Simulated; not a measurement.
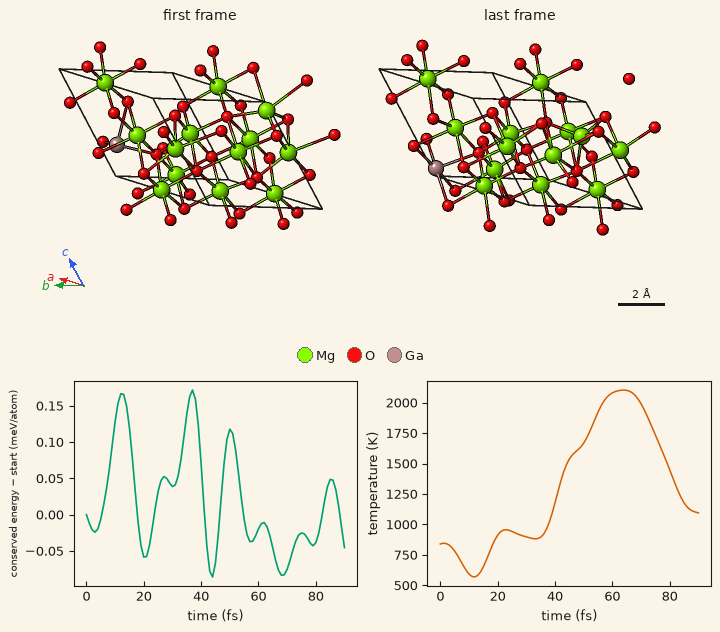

First-principles dynamics of MgO with an interstitial Ga (17 atoms in the cell), 90 fs long. It starts from the last geometry of an earlier run, with fresh velocities. The picture is a ball-and-stick view of the reduced simulation cell, seen from a free direction. Bonds to atoms that aren't drawn are left out. Lengths and directions refer to the drawn axes.

Theory: DFT PBE, scalar-relativistic, plane waves, PAW. Settings: plane-wave cutoff 420 eV; k-point mesh 2 × 2 × 2; Fermi-Dirac smearing 0.05 eV; spin collinear; low-accuracy preset; Nosé-Hoover thermostat (NVT); set temperature 840 K; time step 1 fs; thermostat time 100.0 fs.

> How well is the energy conserved, and can the run be trusted?

The conserved quantity stays between −0.086 and 0.17 meV per atom of its start. A straight-line fit has a slope that amounts to −0.089 meV per atom over 90 fs (under 0.1 % of the mean kinetic energy), and the ripple about it is 0.1 % of the kinetic energy's fluctuation. With a drift under 2 % and a ripple under 7 %, the integration is accurate. Over the second half the temperature averages 1709 K (spread ±331 K). That is above the set 840 K, because the structure releases potential energy faster than the thermostat removes it. The potential energy in the second half lies on average 125 meV per atom below the first frame.

Limits of the set-up: the k-point mesh may be coarse for a cell with partly filled bands; the program's low-accuracy preset was used; the periodic images lie only 5.3 Å apart, so the values are limited by the cell's size.

Cost: 18 min on 1 thread of Intel(R) Xeon(R) Platinum 8259CL CPU @ 2.50GHz (Skylake/Cascade Lake) (shared host), peak memory 0.54 GiB.

PAW datasets: the set soft_1.
